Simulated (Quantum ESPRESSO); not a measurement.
Electronic-structure run of ZrSe2 (part 2 of 3)

The same run, continued: ZrSe2 (P-3m1, 3 atoms in the cell); Kohn-Sham DFT of a periodic cell, r2SCAN, SG15 PBE 1.2, no spin polarisation (Quantum ESPRESSO 7.5); cutoff 952.4 eV, 6×6×4 k-mesh, fermi-dirac of 0.05 eV. The structure derives from an entry of the Crystallography Open Database.

Geometry of the input (Å; fractional positions):
```
3.7980  0.0000  0.0000
-1.8990  3.2892  0.0000
0.0000  0.0000  6.1920
Zr 0.0000  0.0000  0.0000
Se 0.6667  0.3333  0.7500
Se 0.3333  0.6667  0.2500
```

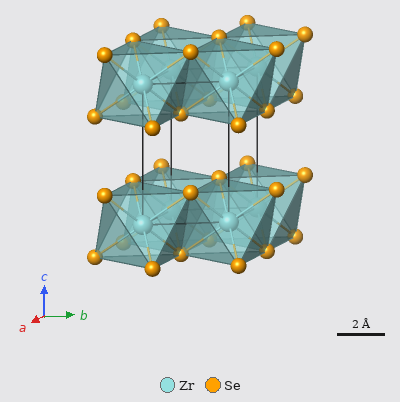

*The input geometry (polyhedral view of the cell of the calculation, seen slightly off an axis; polyhedra are completed across the faces of the cell).*

### Log, continued
```
     iteration #  2     ecut=    70.00 Ry     beta= 0.50
     Davidson diagonalization with overlap
     ethr =  1.00E-02,  avg # of iterations =  1.0

     total energy              =    -132.94971688 Ry
     estimated scf accuracy    <       0.69735825 Ry

     iteration #  3     ecut=    70.00 Ry     beta= 0.50
     Davidson diagonalization with overlap
     ethr =  2.91E-03,  avg # of iterations =  2.0

     total energy              =    -133.00344215 Ry
     estimated scf accuracy    <       0.61660876 Ry

     iteration #  4     ecut=    70.00 Ry     beta= 0.50
     Davidson diagonalization with overlap
     ethr =  2.57E-03,  avg # of iterations =  1.1

     total energy              =    -133.06168200 Ry
     estimated scf accuracy    <       0.00328706 Ry

     iteration #  5     ecut=    70.00 Ry     beta= 0.50
     Davidson diagonalization with overlap
     ethr =  1.37E-05,  avg # of iterations =  5.9

     total energy              =    -133.06268307 Ry
     estimated scf accuracy    <       0.00028056 Ry

     iteration #  6     ecut=    70.00 Ry     beta= 0.50
     Davidson diagonalization with overlap
     ethr =  1.17E-06,  avg # of iterations =  3.0

     total energy              =    -133.06271713 Ry
     estimated scf accuracy    <       0.00002231 Ry

     iteration #  7     ecut=    70.00 Ry     beta= 0.50
     Davidson diagonalization with overlap
     ethr =  9.30E-08,  avg # of iterations =  2.0

     total energy              =    -133.06271896 Ry
     estimated scf accuracy    <       0.00000150 Ry

     iteration #  8     ecut=    70.00 Ry     beta= 0.50
     Davidson diagonalization with overlap
     ethr =  6.25E-09,  avg # of iterations =  2.0

     total energy              =    -133.06271914 Ry
     estimated scf accuracy    <       0.00000024 Ry

     iteration #  9     ecut=    70.00 Ry     beta= 0.50
     Davidson diagonalization with overlap
     ethr =  1.00E-09,  avg # of iterations =  2.0

     total energy              =    -133.06271919 Ry
     estimated scf accuracy    <       0.00000005 Ry

     iteration # 10     ecut=    70.00 Ry     beta= 0.50
     Davidson diagonalization with overlap
     ethr =  2.15E-10,  avg # of iterations =  2.0

     End of self-consistent calculation

          k = 0.0000 0.0000 0.0000 (  5215 PWs)   bands (ev):

   -44.5060 -21.5833 -21.4678 -21.4678  -6.7332  -5.4144   2.2618   4.2147
     4.2147   6.9917   6.9917   7.0635   8.4130   8.4130   8.9895  11.7151
    11.7151  12.4583  12.6659

          k = 0.0000 0.0000 0.1709 (  5185 PWs)   bands (ev):

   -44.5060 -21.5834 -21.4678 -21.4678  -6.6227  -5.5833   2.7067   4.2383
     4.2383   6.0574   6.9070   6.9070   8.3993   8.3993   9.2764  11.9094
    11.9094  12.8609  13.3341

          k = 0.0000 0.0000-0.3418 (  5192 PWs)   bands (ev):

   -44.5060 -21.5836 -21.4678 -21.4678  -6.4647  -5.7974   3.4288   4.2627
     4.2627   4.9715   6.8247   6.8247   8.3850   8.3850   9.3957  12.1162
    12.1162  13.1256  14.4820

          k = 0.0000 0.2145 0.0000 (  5193 PWs)   bands (ev):

   -44.5029 -21.5718 -21.5159 -21.4780  -6.4814  -5.4444   2.6391   3.9122
     4.3435   5.3320   6.2976   6.9060   8.4163   9.1476   9.3832  11.3151
    11.6799  13.7502  14.3365

          k = 0.0000 0.2145 0.1709 (  5175 PWs)   bands (ev):

   -44.5029 -21.5719 -21.5158 -21.4780  -6.3876  -5.5723   2.8849   3.9279
     4.3159   5.1993   6.3603   6.5390   8.3912   9.1613   9.8104  11.1336
    11.5239  13.9998  14.6354

          k = 0.0000 0.2145-0.3418 (  5180 PWs)   bands (ev):

   -44.5029 -21.5721 -21.5158 -21.4780  -6.2271  -5.7726   3.4343   3.6537
     4.3673   5.3629   5.8675   6.2240   8.3941   9.1577   9.9925  11.0293
    11.8175  14.3923  15.1130

          k = 0.0000 0.2145-0.1709 (  5175 PWs)   bands (ev):

   -44.5029 -21.5719 -21.5158 -21.4780  -6.3730  -5.5935   2.9774   3.8512
     4.3977   5.3562   6.1603   6.3361   8.4035   9.1476   9.6044  11.1784
    11.9800  14.3061  14.4880

          k = 0.0000 0.4290 0.0000 (  5166 PWs)   bands (ev):

   -44.4967 -21.6114 -21.5475 -21.4984  -5.9370  -5.4874   3.0858   3.6683
     3.8948   4.4805   5.7171   5.7790   8.0659   9.7420  10.0690  12.0312
    12.1186  14.2839  14.8722

          k = 0.0000 0.4290 0.1709 (  5167 PWs)   bands (ev):

   -44.4967 -21.6113 -21.5476 -21.4984  -5.9516  -5.4627   2.8004   3.3506
     4.3718   4.3742   5.9041   6.3050   7.9445   9.7717  10.3413  11.3793
    11.7606  13.7103  13.9619

          k = 0.0000 0.4290-0.3418 (  5150 PWs)   bands (ev):

   -44.4967 -21.6113 -21.5476 -21.4984  -5.8455  -5.5834   2.8287   3.2833
     4.3758   4.7292   5.8856   5.9455   7.9632   9.8225  10.1263  11.7029
    11.7335  13.5359  14.2504

          k = 0.0000 0.4290-0.1709 (  5167 PWs)   bands (ev):

   -44.4967 -21.6114 -21.5476 -21.4984  -5.8098  -5.6290   3.0672   3.5166
     4.4092   4.4834   5.4270   5.6986   8.0640   9.7862   9.9331  12.0940
    12.4135  13.6398  15.4153

          k = 0.0000-0.6435 0.0000 (  5146 PWs)   bands (ev):

   -44.4936 -21.6577 -21.5359 -21.5085  -5.7069  -5.4240   2.3520   4.0277
     4.3423   4.4489   4.8583   5.6286   7.9099   9.9510  10.3102  12.2886
    12.4635  13.5127  14.7934

          k = 0.0000-0.6435 0.1709 (  5132 PWs)   bands (ev):

   -44.4936 -21.6577 -21.5359 -21.5085  -5.7606  -5.3599   2.3064   3.5663
     4.3522   4.4487   5.4943   5.7919   7.8450   9.9472  10.3032  12.1512
    12.4532  13.0574  14.1778

          k = 0.0000-0.6435-0.3418 (  5148 PWs)   bands (ev):

   -44.4936 -21.6576 -21.5360 -21.5085  -5.8009  -5.3091   2.2501   3.3542
     4.2723   4.4702   5.9419   6.0392   7.7212   9.9423  10.2944  11.8791
    12.5144  12.8973  13.9084

          k = 0.1858 0.1073 0.0000 (  5193 PWs)   bands (ev):

   -44.5029 -21.5718 -21.5159 -21.4780  -6.4814  -5.4444   2.6391   3.9122
     4.3435   5.3320   6.2976   6.9060   8.4163   9.1476   9.3832  11.3151
    11.6799  13.7502  14.3365

          k = 0.1858 0.1073 0.1709 (  5175 PWs)   bands (ev):

   -44.5029 -21.5719 -21.5158 -21.4780  -6.3730  -5.5935   2.9774   3.8512
     4.3977   5.3562   6.1603   6.3361   8.4035   9.1476   9.6044  11.1784
    11.9800  14.3061  14.4880

          k = 0.1858 0.1073-0.3418 (  5180 PWs)   bands (ev):

   -44.5029 -21.5721 -21.5158 -21.4780  -6.2271  -5.7726   3.4343   3.6537
     4.3673   5.3629   5.8675   6.2240   8.3941   9.1577   9.9925  11.0293
    11.8175  14.3923  15.1131

          k = 0.1858 0.1073-0.1709 (  5175 PWs)   bands (ev):

   -44.5029 -21.5719 -21.5158 -21.4780  -6.3876  -5.5723   2.8849   3.9279
     4.3159   5.1993   6.3603   6.5390   8.3912   9.1613   9.8104  11.1336
    11.5239  13.9998  14.6354

          k = 0.1858 0.3218 0.0000 (  5163 PWs)   bands (ev):

   -44.4983 -21.5778 -21.5547 -21.5022  -6.0723  -5.4866   3.2962   3.7258
     3.8798   4.5810   5.2111   6.3297   8.6603   9.3601  10.0431  11.0663
    12.2428  15.2645  15.8481

          k = 0.1858 0.3218 0.1709 (  5171 PWs)   bands (ev):

   -44.4983 -21.5778 -21.5548 -21.5022  -5.9971  -5.5732   3.1426   3.6391
     4.1398   4.7305   5.2469   6.2074   8.7329   9.1889  10.1771  11.1857
    11.7846  15.0987  15.6300

          k = 0.1858 0.3218-0.3418 (  5160 PWs)   bands (ev):

   -44.4983 -21.5778 -21.5549 -21.5022  -5.8563  -5.7254   3.0927   3.4670
     4.4049   4.9818   5.1858   6.0581   8.8560   9.0221  10.2769  11.2986
    11.3449  15.1454  15.4391

          k = 0.1858 0.3218-0.1709 (  5171 PWs)   bands (ev):

   -44.4983 -21.5778 -21.5548 -21.5022  -5.9971  -5.5732   3.1426   3.6391
     4.1398   4.7305   5.2469   6.2074   8.7329   9.1889  10.1771  11.1857
    11.7846  15.0987  15.6294

          k = 0.1858 0.5363 0.0000 (  5154 PWs)   bands (ev):

   -44.4936 -21.6325 -21.5386 -21.5317  -5.6519  -5.4818   2.7931   3.6375
     4.2741   4.4048   4.7336   5.4157   8.7192   9.8099  10.1472  11.3982
    12.3458  14.4593  15.1845

          k = 0.1858 0.5363 0.1709 (  5158 PWs)   bands (ev):

   -44.4936 -21.6324 -21.5387 -21.5317  -5.7117  -5.4139   2.7170   3.3123
     4.2703   4.6385   4.8955   5.6859   8.5281   9.8749  10.1111  11.3583
    12.3085  14.2670  14.9528

          k = 0.1858 0.5363-0.3418 (  5154 PWs)   bands (ev):

   -44.4936 -21.6324 -21.5387 -21.5317  -5.6971  -5.4297   2.6919   3.2332
     4.2915   4.7327   4.9937   5.6726   8.5080   9.6608  10.1200  11.5425
    12.5528  13.8899  14.6896

          k = 0.1858 0.5363-0.1709 (  5158 PWs)   bands (ev):

   -44.4936 -21.6325 -21.5387 -21.5317  -5.6217  -5.5132   2.7700   3.4736
     4.3126   4.6365   4.7939   5.3600   8.7206   9.6057  10.1376  11.5159
    12.6986  13.9249  15.4758

          k = 0.1858-0.5363 0.0000 (  5154 PWs)   bands (ev):

   -44.4936 -21.6325 -21.5386 -21.5317  -5.6519  -5.4818   2.7931   3.6375
     4.2741   4.4048   4.7336   5.4157   8.7192   9.8099  10.1472  11.3982
    12.3458  14.4594  15.1846

          k = 0.1858-0.5363 0.1709 (  5158 PWs)   bands (ev):

   -44.4936 -21.6325 -21.5387 -21.5317  -5.6217  -5.5132   2.7700   3.4736
     4.3126   4.6365   4.7939   5.3600   8.7206   9.6057  10.1376  11.5159
    12.6986  13.9249  15.4758

          k = 0.1858-0.5363-0.3418 (  5154 PWs)   bands (ev):

   -44.4936 -21.6324 -21.5387 -21.5317  -5.6971  -5.4297   2.6919   3.2332
     4.2915   4.7327   4.9937   5.6726   8.5080   9.6608  10.1200  11.5425
    12.5528  13.8899  14.6896

          k = 0.1858-0.5363-0.1709 (  5158 PWs)   bands (ev):

   -44.4936 -21.6324 -21.5387 -21.5317  -5.7117  -5.4139   2.7170   3.3123
     4.2703   4.6385   4.8955   5.6859   8.5281   9.8749  10.1111  11.3583
    12.3085  14.2670  14.9528

          k = 0.1858-0.3218 0.0000 (  5163 PWs)   bands (ev):

   -44.4983 -21.5778 -21.5547 -21.5022  -6.0723  -5.4866   3.2962   3.7258
     3.8798   4.5810   5.2111   6.3297   8.6603   9.3601  10.0431  11.0663
    12.2428  15.2645  15.8471

          k = 0.1858-0.3218 0.1709 (  5171 PWs)   bands (ev):

   -44.4983 -21.5778 -21.5548 -21.5022  -5.9971  -5.5732   3.1426   3.6391
     4.1398   4.7305   5.2469   6.2074   8.7329   9.1889  10.1771  11.1857
    11.7846  15.0987  15.6294

          k = 0.1858-0.3218-0.3418 (  5160 PWs)   bands (ev):

   -44.4983 -21.5778 -21.5549 -21.5022  -5.8563  -5.7254   3.0927   3.4670
     4.4049   4.9818   5.1858   6.0581   8.8560   9.0221  10.2769  11.2986
    11.3449  15.1455  15.4391

          k = 0.1858-0.3218-0.1709 (  5171 PWs)   bands (ev):

   -44.4983 -21.5778 -21.5548 -21.5022  -5.9971  -5.5732   3.1426   3.6391
     4.1398   4.7305   5.2469   6.2074   8.7329   9.1889  10.1771  11.1857
    11.7846  15.0987  15.6296

          k = 0.1858-0.1073 0.0000 (  5193 PWs)   bands (ev):

   -44.5029 -21.5718 -21.5159 -21.4780  -6.4814  -5.4444   2.6391   3.9122
     4.3435   5.3320   6.2976   6.9060   8.4163   9.1476   9.3832  11.3151
    11.6799  13.7502  14.3366

          k = 0.1858-0.1073 0.1709 (  5175 PWs)   bands (ev):

   -44.5029 -21.5719 -21.5158 -21.4780  -6.3876  -5.5723   2.8849   3.9279
     4.3159   5.1993   6.3603   6.5390   8.3912   9.1613   9.8104  11.1336
    11.5239  13.9998  14.6354

          k = 0.1858-0.1073-0.3418 (  5180 PWs)   bands (ev):

   -44.5029 -21.5721 -21.5158 -21.4780  -6.2271  -5.7726   3.4343   3.6537
     4.3673   5.3629   5.8675   6.2240   8.3941   9.1577   9.9925  11.0293
    11.8175  14.3923  15.1130

          k = 0.1858-0.1073-0.1709 (  5175 PWs)   bands (ev):

   -44.5029 -21.5719 -21.5158 -21.4780  -6.3730  -5.5935   2.9774   3.8512
     4.3977   5.3562   6.1603   6.3361   8.4035   9.1476   9.6044  11.1784
    11.9800  14.3061  14.4880

          k = 0.3715 0.2145 0.0000 (  5166 PWs)   bands (ev):

   -44.4967 -21.6114 -21.5475 -21.4984  -5.9370  -5.4874   3.0858   3.6683
     3.8948   4.4805   5.7171   5.7790   8.0659   9.7420  10.0690  12.0312
    12.1186  14.2839  14.8722

          k = 0.3715 0.2145 0.1709 (  5167 PWs)   bands (ev):

   -44.4967 -21.6114 -21.5476 -21.4984  -5.8098  -5.6290   3.0672   3.5166
     4.4092   4.4834   5.4270   5.6986   8.0640   9.7862   9.9331  12.0940
    12.4135  13.6398  15.4152

          k = 0.3715 0.2145-0.3418 (  5150 PWs)   bands (ev):

   -44.4967 -21.6113 -21.5476 -21.4984  -5.8455  -5.5834   2.8287   3.2833
     4.3758   4.7292   5.8856   5.9455   7.9632   9.8225  10.1263  11.7029
    11.7335  13.5359  14.2504

          k = 0.3715 0.2145-0.1709 (  5167 PWs)   bands (ev):

   -44.4967 -21.6113 -21.5476 -21.4984  -5.9516  -5.4627   2.8004   3.3506
     4.3718   4.3742   5.9041   6.3050   7.9445   9.7717  10.3413  11.3793
    11.7606  13.7103  13.9619

          k = 0.3715 0.4290 0.0000 (  5154 PWs)   bands (ev):

   -44.4936 -21.6325 -21.5386 -21.5317  -5.6519  -5.4818   2.7931   3.6375
     4.2741   4.4048   4.7336   5.4157   8.7192   9.8099  10.1472  11.3982
    12.3458  14.4593  15.1845

          k = 0.3715 0.4290 0.1709 (  5158 PWs)   bands (ev):

   -44.4936 -21.6325 -21.5387 -21.5317  -5.6217  -5.5132   2.7700   3.4736
     4.3126   4.6365   4.7939   5.3600   8.7206   9.6057  10.1376  11.5159
    12.6986  13.9249  15.4758

          k = 0.3715 0.4290-0.3418 (  5154 PWs)   bands (ev):

   -44.4936 -21.6324 -21.5387 -21.5317  -5.6971  -5.4297   2.6919   3.2332
     4.2915   4.7327   4.9937   5.6726   8.5080   9.6608  10.1200  11.5425
    12.5528  13.8899  14.6896

          k = 0.3715 0.4290-0.1709 (  5158 PWs)   bands (ev):

   -44.4936 -21.6324 -21.5387 -21.5317  -5.7117  -5.4139   2.7170   3.3123
     4.2703   4.6385   4.8955   5.6859   8.5281   9.8749  10.1111  11.3583
    12.3085  14.2670  14.9528

          k = 0.3715 0.6435 0.0000 (  5178 PWs)   bands (ev):

   -44.4921 -21.5975 -21.5975 -21.5309  -5.4885  -5.4885   3.2095   3.4150
     3.4150   4.6843   4.6843   5.2448   9.0964  10.0153  10.0153  11.4696
    11.4696  14.0576  16.6512

          k = 0.3715 0.6435 0.1709 (  5172 PWs)   bands (ev):

   -44.4921 -21.5975 -21.5975 -21.5309  -5.4895  -5.4895   3.3233   3.3233
     3.3697   4.8401   4.8401   4.9660   9.1357   9.8030   9.8030  11.8483
    11.8483  14.5716  15.9172

          k = 0.3715 0.6435-0.3418 (  5166 PWs)   bands (ev):

   -44.4921 -21.5975 -21.5975 -21.5310  -5.4904  -5.4904   3.2464   3.2464
     3.5999   4.6249   4.9838   4.9838   9.1712   9.6322   9.6322  12.2555
    12.2555  15.1824  15.2664

          k = 0.3715 0.6435-0.1709 (  5172 PWs)   bands (ev):

   -44.4921 -21.5975 -21.5975 -21.5309  -5.4895  -5.4895   3.3233   3.3233
     3.3697   4.8401   4.8401   4.9660   9.1357   9.8030   9.8030  11.8483
    11.8483  14.5715  15.9171

          k = 0.3715-0.4290 0.0000 (  5154 PWs)   bands (ev):

   -44.4936 -21.6325 -21.5386 -21.5317  -5.6519  -5.4818   2.7931   3.6375
     4.2741   4.4048   4.7336   5.4157   8.7192   9.8099  10.1472  11.3982
    12.3458  14.4593  15.1845

          k = 0.3715-0.4290 0.1709 (  5158 PWs)   bands (ev):

   -44.4936 -21.6324 -21.5387 -21.5317  -5.7117  -5.4139   2.7170   3.3123
     4.2703   4.6385   4.8955   5.6859   8.5281   9.8749  10.1111  11.3583
    12.3085  14.2670  14.9529

          k = 0.3715-0.4290-0.3418 (  5154 PWs)   bands (ev):

   -44.4936 -21.6324 -21.5387 -21.5317  -5.6971  -5.4297   2.6919   3.2332
     4.2915   4.7327   4.9937   5.6726   8.5080   9.6608  10.1200  11.5425
    12.5528  13.8899  14.6896

          k = 0.3715-0.4290-0.1709 (  5158 PWs)   bands (ev):

   -44.4936 -21.6325 -21.5387 -21.5317  -5.6217  -5.5132   2.7700   3.4736
     4.3126   4.6365   4.7939   5.3600   8.7206   9.6057  10.1376  11.5159
    12.6986  13.9249  15.4758

          k = 0.3715-0.2145 0.0000 (  5166 PWs)   bands (ev):

   -44.4967 -21.6114 -21.5475 -21.4984  -5.9370  -5.4874   3.0858   3.6683
     3.8948   4.4805   5.7171   5.7790   8.0659   9.7420  10.0690  12.0312
    12.1186  14.2839  14.8722

          k = 0.3715-0.2145 0.1709 (  5167 PWs)   bands (ev):
```

Timing: the r2SCAN band structure behind this (3 atoms in its input) took 5.2 min on 2 MPI ranks of Arm Neoverse V1. The host was shared with other jobs.
